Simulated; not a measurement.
The coordinates of a crystal:

```cif
data_structure
_symmetry_space_group_name_H-M 'P 1'
_symmetry_Int_Tables_number 1
_cell_length_a 3.0805
_cell_length_b 3.1953
_cell_length_c 17.9282
_cell_angle_alpha 90.025
_cell_angle_beta 90.376
_cell_angle_gamma 117.427
_cell_volume 156.63
loop_
_atom_site_label
_atom_site_type_symbol
_atom_site_symmetry_multiplicity
_atom_site_Wyckoff_symbol
_atom_site_fract_x
_atom_site_fract_y
_atom_site_fract_z
_atom_site_occupancy
W1 W 1 a 0.62520 0.28015 0.49410 1
S1 S 1 a 0.29985 0.65790 0.41482 1
S2 S 1 a 0.40828 0.72862 0.58518 1
```

> Summarise the structure in words.

Its composition is WS₂. Cell content: 1 W, 2 S, that is 1 formula unit. The polyhedra are WS6 trigonal prisms; they share edges. W is coordinated by six S in a distorted trigonal prismatic arrangement at 2.26 to 2.70 Å. Each S has three W in a trigonal pyramidal arrangement at 2.26 to 2.70 Å. Some metal-metal contacts may not be counted. The contacts within bonding distance build WS2 layers parallel to (001).

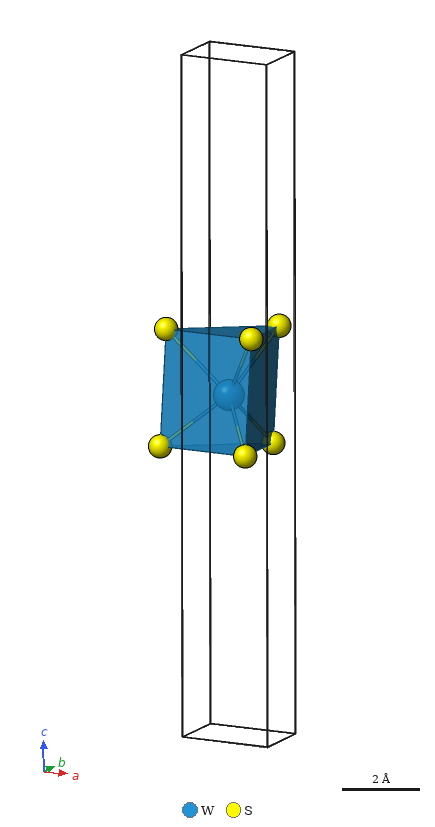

Crystal structure, polyhedral style, seen slightly off an axis. The parallelepiped is the simulation cell. A few atoms beyond the faces are included.

The initial geometry was a structure listed in the Materials Project. The cell was then strained or its atoms displaced on purpose. It was set up as input for a calculation with the program.

Cost: the r2SCAN single point behind this (3 atoms in its input) was stopped at its time limit after 4.3 min of wall time on one thread of AMD EPYC (Zen 3), with a peak memory of 0.9 GiB. Command: `dft run input.yaml --threads 1 --pin off --max-ram 2560MiB --backend cpu --events-out ev --progress --plain --runs-dir out`. The host was shared with other jobs. The program was a development build.
